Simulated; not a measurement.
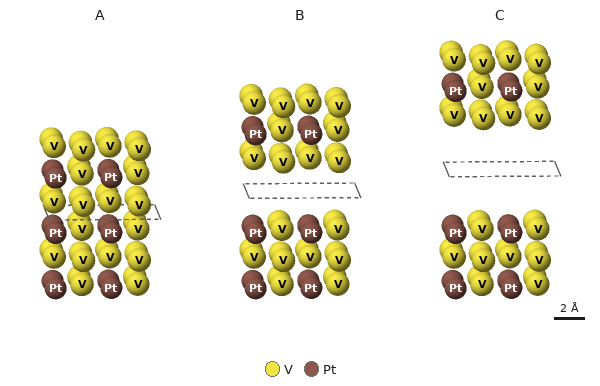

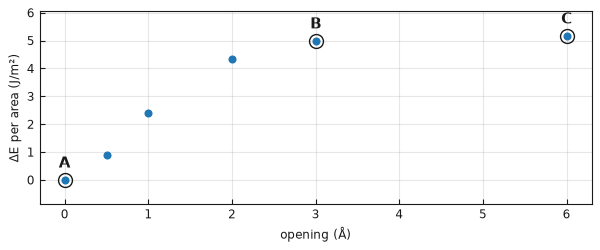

A scan of crystalline V3Pt (Pm-3m): the crystal is pulled apart rigidly along the normal of the (1 0 0) plane of the conventional cell, at a cut between a plane of Pt/V below and one of V above, 1.92 Å apart. One cut stands in each cell, which starts 11.5 Å high; nothing is relaxed, and the dashed outline marks the cut. The lettered frames are marked on the plot. The picture is a spheres-only view of the layers on both sides of the cut, seen from the side, nearly along the cut plane.

Method: DFT PBE, scalar-relativistic, plane waves, PAW. Settings: plane-wave cutoff 420 eV; k-point mesh 12 × 12 × 4; occupations gaussian; smearing width 0.15 eV; no spin polarisation. Energies (free energies at the smearing named) are counted from the relaxed crystal.

> Describe the profile.

At the widest opening, 6.00 Å, the energy has risen by 5.17 J/m², where the curve has levelled off: this is the ideal work of separation, the sum of the two unrelaxed surface energies of a slab 11.5 Å thick. The steepest rise lies between 0.50 Å and 1.00 Å, with a mean traction of about 30 GPa.

Run times: 6 of the runs behind this (PBE single point; inputs of 12 atoms) took 56 s to 3.3 min of wall time each (median 1.8 min), on 2 threads of Arm Neoverse V1. Launch command: `dft run input.yaml --threads 2 --pin off --max-ram 5120MiB --backend cpu --events-out ev --progress --plain --runs-dir out`. The hosts were shared with other jobs. The program was a development build.
